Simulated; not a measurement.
# Mending a geometry relaxation on LaGe

System: LaGe (Cmcm, 8 atoms in the cell).
Method of run A: DFT, r2SCAN, plane waves, PAW.

The structure derives from an entry of the Crystallography Open Database. Text and figures count atoms from 1; the logs count them from 0 in places.

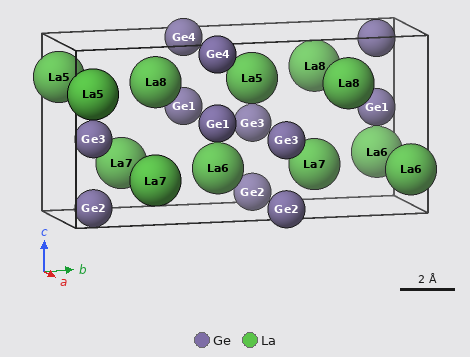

Fig. 1: The starting structure (spheres-only view of the cell 2 times as large as that of the calculation, set on its symmetry axes, seen slightly off an axis; atoms are numbered from 1 in the order of the input).

### Input, run A
```yaml
crystal:
  lattice:
    - [4.520656, 0.0, 0.0]
    - [2.260328, -6.82511, 0.0]
    - [0.0, 0.0, -6.688271]
  atoms:
    - { symbol: Ge, position: [0.40206, 0.19588, 0.44428] }
    - { symbol: Ge, position: [0.59794, 0.80412, 0.94428] }
    - { symbol: Ge, position: [0.59794, 0.80412, 0.55572] }
    - { symbol: Ge, position: [0.40206, 0.19588, 0.05572] }
    - { symbol: La, position: [0.04827, 0.90346, 0.25] }
    - { symbol: La, position: [0.95173, 0.09654, 0.75] }
    - { symbol: La, position: [0.22565, 0.5487, 0.75] }
    - { symbol: La, position: [0.77435, 0.4513, 0.25] }
  symmetry: { tolerance: 0.0003 }
kpoints:
  mp_grid: { grid: [4, 4, 3], shift: [0, 0, 0] }
magnetization:
  spin_polarized: false
scf:
  occupations: { method: fermi_dirac, width: 0.3 }
  n_extra_bands: 0
  max_iter: 60
hamiltonian:
  pseudopotentials: { kind: paw }
  xc: r2scan
basis:
  ecutwfc: 500
output:
  forces: true
  stress: true
  eigenvalues: true
relax:
  max_steps: 40
  cell: {}
```

Launched with:
```bash
dft run input.yaml --threads 1 --pin off --max-ram 2560MiB --backend cpu --events-out ev --progress --plain --runs-dir out
```

Hardware: 1 thread of Intel Xeon (Sapphire Rapids), 64 GiB of memory available, shared host.

### Output (run A)
```
Error: inconsistent input (scf.n_extra_bands, scf.occupations.method): n_bands = 50 leaves no empty band above the 50 bands per channel that the deck's 100 electrons occupy, and the occupations search for the Fermi level (a smearing at a finite width, or tetrahedra): a level found among occupied bands alone can fill a metal as an insulator; raise scf.n_extra_bands until at least 51 bands are solved (omitted, it auto-derives to 66) (see scf.n_extra_bands in the input reference)
```

> What went wrong, and how is the input to be mended?

This input holds a deliberate fault: too few bands (`scf.n_extra_bands` and `scf.occupations`). Smearing needs empty bands above the Fermi level. The program refused the input: “inconsistent input (scf.n_extra_bands, scf.occupations.method): n_bands = 50 leaves no empty band above the 50 bands per channel that the deck's 100 electrons occupy, and the occupations search for the Fermi level (a smearing at a finite width, or tetrahedra): a level found among occupied bands alone can fill a metal as an insulator …”

A run of the same system that converges differs from this input as follows (lines with − go, lines with + come):
```diff
-  occupations: { method: fermi_dirac, width: 0.3 }
-  n_extra_bands: 0
-  max_iter: 60
+  occupations: { method: fermi_dirac }
```

### Output, shortened to warnings, some set-up lines, iterations and results (run B)
```
Basis set: ecut = 500 eV, 5213 PW (Γ), exchange–correlation on 144×216×200 points (64 copies of the dense FFT grid, shifted against one another)
Symmetry: 8 space group operations
k-points: 14 of 48
Initial density: superposition of atomic densities (neutral atoms: chi_scale 0, normalization atom), corrected by the library's trained network
[...]
SCF iter   1: F=—  HF=-42277.618267 eV  |F-HF|=—  |Δ(HF+E_count)|=         —  Δρ=9.04e-3  dr2=3.27e-1  dr2_τ=2.33e-2  ethr=1.77e-3  ⟨swp⟩=6.3  Hψ=3489  notcnv=0
SCF iter   2: F=—  HF=-42277.866621 eV  |F-HF|=—  |Δ(HF+E_count)|=   2.48e-1  Δρ=5.11e-3  dr2=1.26e-1  dr2_τ=1.24e-3  ethr=3.27e-4  ⟨swp⟩=3.9  Hψ=1885  notcnv=0
SCF iter   3: F=—  HF=-42277.844588 eV  |F-HF|=—  |Δ(HF+E_count)|=   2.20e-2  Δρ=2.04e-3  dr2=1.58e-2  dr2_τ=4.15e-4  ethr=1.26e-4  ⟨swp⟩=5.0  Hψ=1805  notcnv=0
SCF iter   4: F=—  HF=-42277.842285 eV  |F-HF|=—  |Δ(HF+E_count)|=   2.30e-3  Δρ=6.26e-4  dr2=9.13e-4  dr2_τ=3.73e-5  ethr=1.58e-5  ⟨swp⟩=2.9  Hψ=1644  notcnv=0
SCF iter   5: F=—  HF=-42277.842574 eV  |F-HF|=—  |Δ(HF+E_count)|=   2.89e-4  Δρ=2.78e-4  dr2=3.33e-4  dr2_τ=2.71e-6  ethr=9.13e-7  ⟨swp⟩=2.9  Hψ=1815  notcnv=0
[... 50 lines ...]
SCF iter   5: F=—  HF=-42277.930470 eV  |F-HF|=—  |Δ(HF+E_count)|=   1.68e-7  Δρ=4.06e-7  dr2=7.17e-10  dr2_τ=2.75e-11  ethr=7.08e-12  ⟨swp⟩=2.6  Hψ=1657  notcnv=0
SCF iter   6: F=—  HF=-42277.930470 eV  |F-HF|=—  |Δ(HF+E_count)|=  8.29e-10  Δρ=1.53e-7  dr2=1.32e-10  dr2_τ=1.80e-12  ethr=1.00e-12  ⟨swp⟩=2.2  Hψ=1481  notcnv=0
SCF iter   7: F=-42277.930470 eV  HF=-42277.930470 eV  |F-HF|=2.18e-11  |Δ(HF+E_count)|=  8.73e-11  Δρ=5.03e-8  dr2=1.44e-11  dr2_τ=2.18e-13  ethr=1.00e-12  ⟨swp⟩=9.1  …
SCF 6 converged in 7 iterations: F = -42277.930470 eV  dr2 = 1.44e-11
relax step   6: F+E_penalty+E_count = -42277.93047041 eV  Δ(F+E_penalty+E_count) = -2.598e-3 eV  max|allowed force component| = 3.295e-3 eV/Å  Δτ_max = 0.0000 Å  P = +0.001 …
basis re-selected at this cell: Δ(F+E_penalty+E_count) = -2.598e-3 eV, ΔP = +0.003 GPa vs the last step (what re-selecting the basis moved, of the pressure what is left beyond the Pulay correction that the steps carried, after the strain that the cell walked since its last selection, with what the …
SCF converged after 7 iterations
Free energy (F): -42277.930470 eV
Harris-Foulkes:  -42277.930470 eV  (|F-HF|=2.18e-11)
Internal energy: -42277.752666 eV  (E = F + TS)
E sigma→0 (E₀):  -42277.841568 eV
Entropy (-TS):   -0.177805 eV (-22.226 meV/atom)
Fermi energy:    11.442817 eV
--- Per-component energies (eV) ---
  E_band       = -629.843037
  E_kinetic    = 1214.806149
  E_local      = -11423.640435  (includes V_loc(G=0)·N_el)
  E_nonlocal   = 2050.081472
  E_hartree    = 4972.260262
  E_xc         = -807.918228
  E_vxc        = -916.523018  (∫ρ·V_xc dr)
  E_paw        = -29882.733870  (= ΣΔE_a)
  E_vpaw       = -1546.821261  (= ΣTr[D̂ρ^β])
  E_aug_tail   = 0.000073  (compensation charges beyond the density's cutoff)
  E_vtau       = 47.733466  (kinetic-family band-sum trace: ∫τ·v_τ [+ j·A + Jᵃ·Aᵃ] dr)
  E_ewald      = -8396.539076
  E_core_change = -4.069013  (= ΣΔE_core)
  E_smearing   = -0.177805  (= −TS)
  E_closure    = -0.000000  (closes the sum)
  Σ components = -42277.930470   (vs F -42277.930470, Δ=0.00e0)
--- Forces (eV/Å), atoms counted from 1 ---
  atom   1  Ge    -0.00000000     0.00027276     0.00329523
  atom   2  Ge    -0.00000000    -0.00027276     0.00329523
  atom   3  Ge     0.00000000    -0.00027276    -0.00329523
  atom   4  Ge     0.00000000     0.00027276    -0.00329523
  atom   5  La    -0.00000000    -0.00049984    -0.00000000
  atom   6  La     0.00000000     0.00049984     0.00000000
  atom   7  La    -0.00000000     0.00092821    -0.00000000
  atom   8  La     0.00000000    -0.00092821     0.00000000
  max |Σ_I F_I| component: 1.30e-18 eV/Å
--- Stress (GPa, compression-positive) ---
       -0.000818      -0.000000      -0.000000
       -0.000000       0.014594      -0.000000
       -0.000000      -0.000000      -0.010668
  P = ⅓ Tr σ = 0.0010 GPa (0.010 kbar)
--- Relaxed structure (5 steps of the walk, 4 accepted, 1 SCFs on fresh bases) ---
[...]
```

### The two runs side by side

| quantity | run A | run B |
| --- | --- | --- |
| outcome | refused | converged |
| free energy per atom (eV) | – | −5284.7413 |
| pressure (GPa) | – | 0.00 |
| volume per atom (Å³) | – | 26.92 |
| largest force (eV/Å) | – | 0.003 |
| SCF iterations | – | 48 |
| irreducible k-points | – | 14 |
